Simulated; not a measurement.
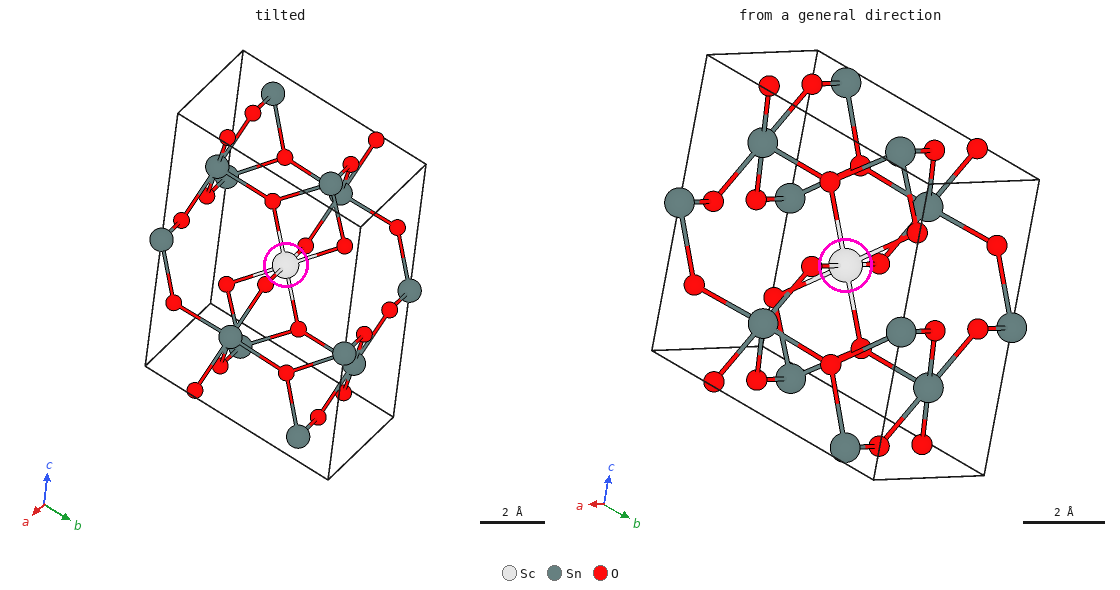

The figure gives a ball-and-stick picture of the atoms, viewed slightly off an axis and from a general direction. Thin lines show the supercell, with boundary atoms drawn in all their periodic places. The host is SnO₂, in a cell of 24 sites, and the cell carries a charge of -1. A ring marks the defect's site.

> Describe the defect.

Scandium on a tin site (a substitutional impurity). It is bonded to six O in a distorted octahedral arrangement at about 2.1 Å.

The atoms were relaxed in the host's cell with DFT PBE, scalar-relativistic, plane waves, PAW.

Time and hardware: the PBE relaxation behind this took 7.8 s of wall time on 8 threads of Intel Xeon 6975P-C (Granite Rapids). Shared machine; development build.
